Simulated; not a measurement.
## ScSn7O16: geometry relaxation (part 1 of 3)

System: ScSn7O16 (defect cell, 24 atoms in the cell).
Method: DFT PBE, scalar-relativistic, plane waves, PAW, spin-polarised.

The structure derives from a Materials Project entry. It belongs to a series of runs on one base structure; here: Sc_Sn, charge +0, atoms relaxed at the host's cell. Figures and captions count atoms from 1; the log counts them from 0 in places.

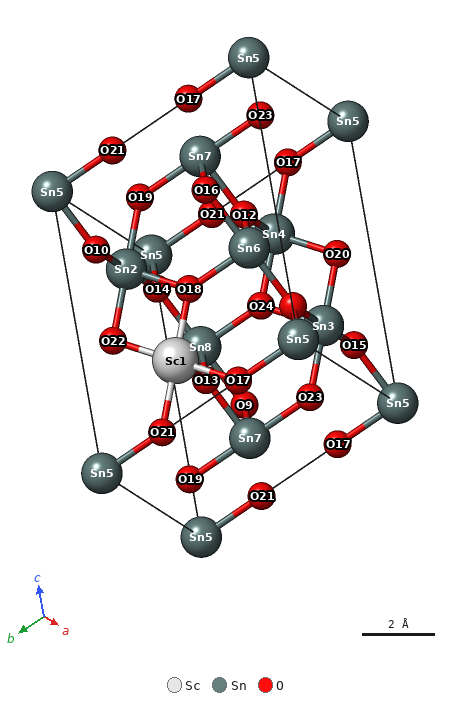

*The input geometry (ball-and-stick view of the cell of the calculation, seen at an oblique angle; atoms are numbered from 1 in the order of the input).*

**Key numbers**

- outcome: converged
- electrons treated: 205
- free energy: −53386.3390 eV
- Fermi energy: 8.056 eV
- gap on the k-point mesh: none (metallic)
- net moment of the cell: 0.18 μB
- integrated absolute moment: 0.20 μB
- final volume: 301.82 Å³
- largest force (length of the vector) at the end: 0.006 eV/Å
- hardware: 8 threads of Intel Xeon (Granite Rapids), 32 GiB of memory available, shared host
- wall time: 18 s (CPU time 2.1 min)
- peak memory: 1.8 GiB

**Input file**
```yaml
crystal:
  lattice:
    - [4.8271899921, -4.8271899921, 0.0]
    - [4.8271899921, 4.8271899921, 0.0]
    - [-4.8271899921, 0.0, 6.4763047102]
  atoms:
    - { symbol: Sc, position: [0.125, 0.625, 0.25], spin: 0.143 }
    - { symbol: Sn, position: [0.375, 0.875, 0.75] }
    - { symbol: Sn, position: [0.625, 0.125, 0.25] }
    - { symbol: Sn, position: [0.875, 0.375, 0.75] }
    - { symbol: Sn, position: [0.0, 0.0, 0.0] }
    - { symbol: Sn, position: [0.25, 0.25, 0.5] }
    - { symbol: Sn, position: [0.5, 0.5, 0.0] }
    - { symbol: Sn, position: [0.75, 0.75, 0.5] }
    - { symbol: O, position: [0.8184234794, 0.625, 0.25], spin: 0.143 }
    - { symbol: O, position: [0.0684234794, 0.875, 0.75] }
    - { symbol: O, position: [0.3184234794, 0.125, 0.25] }
    - { symbol: O, position: [0.5684234794, 0.375, 0.75] }
    - { symbol: O, position: [0.4315765206, 0.625, 0.25], spin: 0.143 }
    - { symbol: O, position: [0.6815765206, 0.875, 0.75] }
    - { symbol: O, position: [0.9315765206, 0.125, 0.25] }
    - { symbol: O, position: [0.1815765206, 0.375, 0.75] }
    - { symbol: O, position: [0.0, 0.3065765206, 0.0], spin: 0.143 }
    - { symbol: O, position: [0.25, 0.5565765206, 0.5], spin: 0.143 }
    - { symbol: O, position: [0.5, 0.8065765206, 0.0] }
    - { symbol: O, position: [0.75, 0.0565765206, 0.5] }
    - { symbol: O, position: [0.0, 0.6934234794, 0.0], spin: 0.143 }
    - { symbol: O, position: [0.25, 0.9434234794, 0.5], spin: 0.143 }
    - { symbol: O, position: [0.5, 0.1934234794, 0.0] }
    - { symbol: O, position: [0.75, 0.4434234794, 0.5] }
  host:
    lattice:
      - [4.8271899921, 0.0, 0.0]
      - [0.0, 4.8271899921, 0.0]
      - [0.0, 0.0, 3.2381523551]
    atoms:
      - { symbol: Sn, position: [0.5, 0.5, 0.5] }
      - { symbol: Sn, position: [0.0, 0.0, 0.0] }
      - { symbol: O, position: [0.1934234794, 0.8065765206, 0.5] }
      - { symbol: O, position: [0.8065765206, 0.1934234794, 0.5] }
      - { symbol: O, position: [0.3065765206, 0.3065765206, 0.0] }
      - { symbol: O, position: [0.6934234794, 0.6934234794, 0.0] }
basis:
  ecutwfc: 420
  xc_grid: 2
kpoints:
  mp_grid: { grid: [3, 3, 3], shift: [0.0, 0.0, 0.0] }
hamiltonian:
  xc: pbe
scf:
  occupations: { method: gaussian, width: 0.02 }
  lower_state_search: "off"
output:
  forces: true
  stress: false
  eigenvalues: true
  populations: true
  charged_corrections:
    defect_position: [0.125, 0.625, 0.25]
    epsilon: [[14.0244, 0.0, 0.0], [0.0, 14.0244, 0.0], [0.0, 0.0, 10.8933]]
magnetization:
  spin_polarized: true
relax:
  adjacent_minimum: "off"
  f_tol: 0.03
  max_steps: 40
```

Run as:
```bash
dft run input.yaml --threads 8 --pin off --max-ram 16384MiB --backend cpu --events-out ev --progress --plain --runs-dir out
```

**The program's output**
```
Engine: dft, x86_64-unknown-linux-gnu
Pseudopotentials: kind: paw
Pseudopotential: Sc, paw, valence charge 11, recommended cutoff 420 eV (normal), Sc.paw
Pseudopotential: Sn, paw, valence charge 14, recommended cutoff 420 eV (normal), Sn.paw
Pseudopotential: O, paw, valence charge 6, recommended cutoff 420 eV (normal), O.paw
Functional definition: PBE
  parameter kappa = 0.804
  parameter beta = 0.06672455060314922
  exchange = pbe_x(kappa = kappa, mu = beta*pi^2/3)
  correlation = pbe_c(beta = beta)
Crystal: 24 atoms, lattice volume = 301.819 Å³
Basis set: ecut = 420 eV, 5921 PW (Γ), exchange–correlation on 96×96×108 points (8 copies of the dense FFT grid, shifted against one another)
Bands: 128, of which v1, the nominal top of the filled ones, is band 103 counted from 1 (102 counted from 0)
Symmetry: 8 space group operations
Space group: Immm (ITA 71), of the structure as read, at distance tolerance 6.7e-5 Å
Magnetic group: BNS 71.533 (UNI 631), of the structure as read, at distance tolerance 6.7e-5 Å
k-points: 8 of 27
Non-local potential: Sc, projectors of the file, l = 0: 3, l = 1: 2, l = 2: 3, l = 3: 1
Non-local potential: Sn, projectors of the file, l = 0: 2, l = 1: 2, l = 2: 2, l = 3: 2
Non-local potential: O, projectors of the file, l = 0: 2, l = 1: 2, l = 2: 1
PAW form: soft (Blöchl's): semilocal exchange-correlation on the pseudo side does not see the compensation charge
PAW one-centre angular grid: Sc, 590 points (default); XC on 64 Gauss nodes
PAW one-centre angular grid: Sn, 590 points (default); XC on 64 Gauss nodes
PAW one-centre angular grid: O, 110 points (default); XC on 64 Gauss nodes
Initial density: superposition of atomic densities (chi_scale 0.1, normalization cell, long waves kept (reshape's long-wave potential 0.02 eV rms))
Starting moments: Σ|m| = 1.001 μB on 7 of 24 sites
Initial wavefunctions: pseudopotential atomic-orbital guess
Functional: x = pbe(κ = 0.804, μ = 0.2195149727645171), c = pbe(β = 0.06672455060314922)
SCF iter   1: F=—  HF=-53391.019412 eV  |F-HF|=—  |Δ(HF+E_count)|=         —  Δρ=4.22e-2 (↑3.76e-2 ↓4.22e-2)  dr2=1.94e1  dr2_m=8.62e-2  M=0.138 μB ∫|m|=0.273 μB  β_m=0.30  ethr=3.10e-3  ⟨swp⟩=5.0  Hψ=7353  notcnv=0  defer=75
preconditioner: auto → Kerker (q_TF=auto, 2.558 Å⁻¹)  [metal: Δε(μ)=0.017 eV  Ē_g=18.719 eV  σ=0.020 eV  W_gap=0.42  n_scr=84 (ndim 8)  ℏωp=30.5 eV  f_vac=0.000  D(μ)=11.78/eV (n_scr^D=96)]
spin=Collinear: Kerker preconditioning applied to the charge; magnetization (m = ρ↑ − ρ↓) channel mixes plain (no charge-response kernel on spin).
SCF iter   2: F=—  HF=-53388.573531 eV  |F-HF|=—  |Δ(HF+E_count)|=    2.45e0  Δρ=2.92e-2 (↑2.70e-2 ↓2.92e-2)  dr2=9.94e0  dr2_m=4.00e-2  M=0.179 μB ∫|m|=0.276 μB  β_m=0.30  ethr=3.10e-3  ⟨swp⟩=2.0  Hψ=2466  notcnv=0  defer=308
preconditioner: auto → Resta (q_TF=auto, 2.558 Å⁻¹)  ε∞=3.7  [insulator: Δε(μ)=0.023 eV  Ē_g=18.707 eV  σ=0.020 eV  W_gap=0.56  n_scr=84 (ndim 8)  ℏωp=30.5 eV  f_vac=0.000  D(μ)=8.42/eV (n_scr^D=60)  ε∞_Penn≈3.7]
spin=Collinear: Resta preconditioning applied to the charge; magnetization (m = ρ↑ − ρ↓) channel mixes plain (no charge-response kernel on spin).
SCF iter   3: F=—  HF=-53386.341185 eV  |F-HF|=—  |Δ(HF+E_count)|=    2.23e0  Δρ=1.18e-2 (↑1.18e-2 ↓1.03e-2)  dr2=9.63e-1  dr2_m=1.57e-2  M=0.185 μB ∫|m|=0.263 μB  β_m=0.30  ethr=3.10e-3  ⟨swp⟩=3.0  Hψ=5326  notcnv=0  defer=294
SCF iter   4: F=—  HF=-53386.226171 eV  |F-HF|=—  |Δ(HF+E_count)|=   1.15e-1  Δρ=4.33e-3 (↑4.29e-3 ↓4.33e-3)  dr2=1.90e-1  dr2_m=8.72e-3  M=0.185 μB ∫|m|=0.247 μB  β_m=0.30  ethr=4.70e-4  ⟨swp⟩=3.5  Hψ=2666  notcnv=0  defer=300
SCF iter   5: F=—  HF=-53386.244293 eV  |F-HF|=—  |Δ(HF+E_count)|=   1.81e-2  Δρ=3.22e-3 (↑3.22e-3 ↓2.64e-3)  dr2=5.95e-2  dr2_m=4.46e-3  M=0.185 μB ∫|m|=0.240 μB  β_m=0.30  ethr=9.28e-5  ⟨swp⟩=2.5  Hψ=2776  notcnv=0  defer=302
SCF iter   6: F=—  HF=-53386.266035 eV  |F-HF|=—  |Δ(HF+E_count)|=   2.17e-2  Δρ=1.65e-3 (↑1.63e-3 ↓1.65e-3)  dr2=1.58e-2  dr2_m=2.47e-3  M=0.185 μB ∫|m|=0.233 μB  β_m=0.30  ethr=2.90e-5  ⟨swp⟩=2.2  Hψ=3616  notcnv=0  defer=304
SCF iter   7: F=—  HF=-53386.275188 eV  |F-HF|=—  |Δ(HF+E_count)|=   9.15e-3  Δρ=1.01e-3 (↑7.89e-4 ↓1.01e-3)  dr2=2.59e-3  dr2_m=1.41e-3  M=0.185 μB ∫|m|=0.227 μB  β_m=0.30  ethr=7.72e-6  ⟨swp⟩=2.3  Hψ=3734  notcnv=0  defer=300
Mixer restart at iter 7: flushing history
spin-set hold released at iteration 7 (site moments contracting): the magnetisation degrees of freedom join the quasi-Newton model from the next iteration; the mixer history was flushed
SCF iter   8: F=—  HF=-53386.275835 eV  |F-HF|=—  |Δ(HF+E_count)|=   6.47e-4  Δρ=7.22e-4 (↑6.15e-4 ↓7.22e-4)  dr2=1.41e-3  dr2_m=8.09e-4  M=0.185 μB ∫|m|=0.223 μB  β_m=0.65  ethr=1.27e-6  ⟨swp⟩=2.0  Hψ=3531  notcnv=0  defer=300
SCF iter   9: F=—  HF=-53386.277381 eV  |F-HF|=—  |Δ(HF+E_count)|=   1.55e-3  Δρ=3.49e-4 (↑2.11e-4 ↓3.49e-4)  dr2=9.58e-4  dr2_m=3.46e-5  M=0.185 μB ∫|m|=0.211 μB  β_m=0.57  ethr=6.88e-7  ⟨swp⟩=2.0  Hψ=3488  notcnv=0  defer=300
SCF iter  10: F=—  HF=-53386.277354 eV  |F-HF|=—  |Δ(HF+E_count)|=   2.64e-5  Δρ=1.20e-4 (↑1.20e-4 ↓8.64e-5)  dr2=1.10e-4  dr2_m=8.39e-6  M=0.185 μB ∫|m|=0.210 μB  β_m=0.62  ethr=4.67e-7  ⟨swp⟩=2.0  Hψ=2477  notcnv=0  defer=300
SCF iter  11: F=—  HF=-53386.277398 eV  |F-HF|=—  |Δ(HF+E_count)|=   4.33e-5  Δρ=5.60e-5 (↑5.60e-5 ↓4.65e-5)  dr2=2.97e-5  dr2_m=1.05e-6  M=0.185 μB ∫|m|=0.208 μB  β_m=0.60  ethr=5.34e-8  ⟨swp⟩=2.0  Hψ=2553  notcnv=0  defer=300
iter 12 did not close the SCF: its close was put off for a magnetic moment that had not settled (scf_convergence_deferred on its scf_iter line)
SCF iter  12: F=-53386.277395 eV  HF=-53386.277402 eV  |F-HF|=7.71e-6  |Δ(HF+E_count)|=   4.46e-6  Δρ=3.34e-5 (↑2.47e-5 ↓3.34e-5)  dr2=1.10e-5  dr2_m=3.33e-7  M=0.185 μB ∫|m|=0.208 μB  β_m=0.55  ethr=1.10e-8  ⟨swp⟩=13.4  Hψ=9755  notcnv=0
iter 13 did not close the SCF: its close was put off for a magnetic moment that had not settled (scf_convergence_deferred on its scf_iter line)
SCF iter  13: F=-53386.277402 eV  HF=-53386.277402 eV  |F-HF|=2.27e-7  |Δ(HF+E_count)|=   7.25e-8  Δρ=1.10e-5 (↑8.70e-6 ↓1.10e-5)  dr2=8.68e-7  dr2_m=6.60e-8  M=0.185 μB ∫|m|=0.208 μB  β_m=0.56  ethr=5.38e-9  ⟨swp⟩=3.0  Hψ=5556  notcnv=0
SCF iter  14: F=-53386.277403 eV  HF=-53386.277403 eV  |F-HF|=3.97e-8  |Δ(HF+E_count)|=   2.00e-7  Δρ=3.37e-6 (↑3.12e-6 ↓3.37e-6)  dr2=7.56e-8  dr2_m=1.35e-8  M=0.185 μB ∫|m|=0.208 μB  ethr=4.23e-10  ⟨swp⟩=1.0  Hψ=4658  notcnv=0
SCF 1 converged in 14 iterations: F = -53386.277403 eV  dr2 = 7.56e-8
  greatest PAW one-centre occupation: 0.998 electrons in one spin orbital (limit 2), on the Sc atom at site 0 (counted from 0), in its partial waves of l = 0
relax step   1: F+E_penalty+E_count = -53386.27740255 eV  Δ(F+E_penalty+E_count) = +0.000e0 eV  max|allowed force component| = 5.317e-1 eV/Å  Δτ_max = 0.0000 Å  (14 SCF iters, dr2 threshold 2.25e-5 eV, accepted)
Initial density: handed on by an earlier stage of this run
Starting moments: Σ|m| = 1.001 μB on 7 of 24 sites; this step starts from the density that it was given
Initial wavefunctions: those handed on with the density
iter 1 solved again at ethr=2.93e-5 eV; its pass at ethr=3.10e-3 eV (dr2=6.00e-2 eV) is discarded
SCF iter   1: F=—  HF=-53386.348257 eV  |F-HF|=—  |Δ(HF+E_count)|=         —  Δρ=2.87e-3 (↑2.26e-3 ↓2.87e-3)  dr2=6.14e-2  dr2_m=7.39e-4  M=0.180 μB ∫|m|=0.202 μB  β_m=0.30  ethr=2.93e-5  ⟨swp⟩=2.0  Hψ=5918  notcnv=0  defer=304
preconditioner: auto → Kerker (q_TF=auto, 2.558 Å⁻¹)  [metal: Δε(μ)=0.021 eV  Ē_g=18.718 eV  σ=0.020 eV  W_gap=0.46  n_scr=84 (ndim 8)  ℏωp=30.5 eV  f_vac=0.036  D(μ)=8.33/eV (n_scr^D=60)]
spin=Collinear: Kerker preconditioning applied to the charge; magnetization (m = ρ↑ − ρ↓) channel mixes plain (no charge-response kernel on spin).
SCF iter   2: F=—  HF=-53386.339007 eV  |F-HF|=—  |Δ(HF+E_count)|=   9.25e-3  Δρ=1.42e-3 (↑1.31e-3 ↓1.42e-3)  dr2=1.46e-2  dr2_m=2.12e-4  M=0.183 μB ∫|m|=0.204 μB  β_m=0.40  ethr=2.93e-5  ⟨swp⟩=2.0  Hψ=2244  notcnv=0  defer=304
SCF iter   3: F=—  HF=-53386.335812 eV  |F-HF|=—  |Δ(HF+E_count)|=   3.19e-3  Δρ=7.07e-4 (↑6.57e-4 ↓7.07e-4)  dr2=4.55e-3  dr2_m=7.81e-5  M=0.183 μB ∫|m|=0.204 μB  β_m=0.55  ethr=7.13e-6  ⟨swp⟩=2.0  Hψ=3088  notcnv=0  defer=304
SCF iter   4: F=—  HF=-53386.334863 eV  |F-HF|=—  |Δ(HF+E_count)|=   9.49e-4  Δρ=1.59e-4 (↑1.59e-4 ↓1.44e-4)  dr2=6.39e-4  dr2_m=6.95e-6  M=0.183 μB ∫|m|=0.203 μB  β_m=0.75  ethr=2.22e-6  ⟨swp⟩=2.0  Hψ=3396  notcnv=0  defer=304
SCF iter   5: F=—  HF=-53386.334773 eV  |F-HF|=—  |Δ(HF+E_count)|=   8.99e-5  Δρ=1.10e-4 (↑9.96e-5 ↓1.10e-4)  dr2=1.50e-4  dr2_m=5.64e-7  M=0.183 μB ∫|m|=0.202 μB  β_m=0.74  ethr=3.12e-7  ⟨swp⟩=2.5  Hψ=3390  notcnv=0  defer=304
SCF iter   6: F=—  HF=-53386.334751 eV  |F-HF|=—  |Δ(HF+E_count)|=   2.17e-5  Δρ=6.16e-5 (↑5.90e-5 ↓6.16e-5)  dr2=7.60e-5  dr2_m=1.53e-7  M=0.183 μB ∫|m|=0.202 μB  β_m=0.68  ethr=7.32e-8  ⟨swp⟩=2.1  Hψ=2675  notcnv=0  defer=304
iter 7 did not close the SCF: its close was put off for a magnetic moment that had not settled (scf_convergence_deferred on its scf_iter line)
SCF iter   7: F=-53386.334739 eV  HF=-53386.334743 eV  |F-HF|=3.41e-6  |Δ(HF+E_count)|=   8.15e-6  Δρ=2.21e-5 (↑1.86e-5 ↓2.21e-5)  dr2=7.26e-6  dr2_m=5.00e-8  M=0.183 μB ∫|m|=0.202 μB  β_m=0.79  ethr=8.62e-9  ⟨swp⟩=11.0  Hψ=9047  notcnv=0
SCF iter   8: F=-53386.334738 eV  HF=-53386.334743 eV  |F-HF|=5.29e-6  |Δ(HF+E_count)|=   4.37e-7  Δρ=1.82e-5 (↑1.81e-5 ↓1.82e-5)  dr2=6.19e-6  dr2_m=6.09e-9  M=0.183 μB ∫|m|=0.202 μB  ethr=3.54e-9  ⟨swp⟩=3.0  Hψ=6258  notcnv=0
SCF 2 converged in 8 iterations: F = -53386.334738 eV  dr2 = 6.19e-6
relax step   2: F+E_penalty+E_count = -53386.33473800 eV  Δ(F+E_penalty+E_count) = -5.734e-2 eV  max|allowed force component| = 1.296e-1 eV/Å  Δτ_max = 0.0230 Å  (8 SCF iters, dr2 threshold 1.77e-5 eV, accepted)
```
